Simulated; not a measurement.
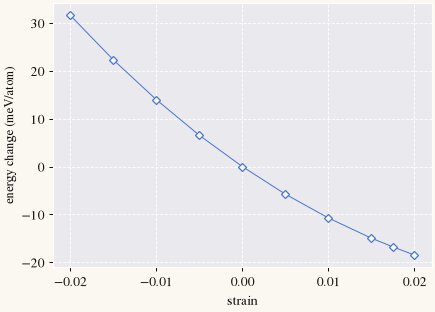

Calculation: homogeneous strain of a crystal along one Voigt pattern with engineering shear, fractional coordinates fixed, by plane-wave density functional theory with PAW datasets, free energies less that of the undisturbed cell; scalar-relativistic. Level: PBE, no spin polarisation.

wave cutoff 420 eV; k mesh 6×6×6; occupations Gaussian; smearing width 0.05 eV; k shift (0, 0, 0) (mesh steps); start as given; strain pattern (1, 0, 0, 0, 0, 0) (xx yy zz yz xz xy with engineering shear).

Starting cell:
```
CELL_PARAMETERS angstrom
3.94500 0.00000 0.00000
0.00000 3.94500 0.00000
0.00000 0.00000 3.94500
ATOMIC_POSITIONS crystal
Ca 0.00000 0.00000 0.00000
Sn 0.50000 0.50000 0.50000
O 0.50000 0.50000 0.00000
O 0.00000 0.50000 0.50000
O 0.50000 0.00000 0.50000
```

Energy change against strain for CaSnO₃, space group Pm-3m (No. 221).

The energy falls towards positive values, so the start isn't a stationary minimum along this path. The energy change falls from 31.61 meV/atom at strain −0.0200 to −18.49 meV/atom at 0.0200. The slope of stress against strain at the start, which at zero pressure is the clamped-ion constant C11, is 427 GPa. The second derivative of tensile stress is −4160 GPa. The tensile stress at start is −16.1 GPa.

Note: reference crystal is not relaxed.

Timing: 10 of the runs behind this (PBE single point; inputs of 5 atoms) took 1.9 to 3.6 s of wall time each (median 3.5 s), on one thread (processor not recorded). The program was a development build.
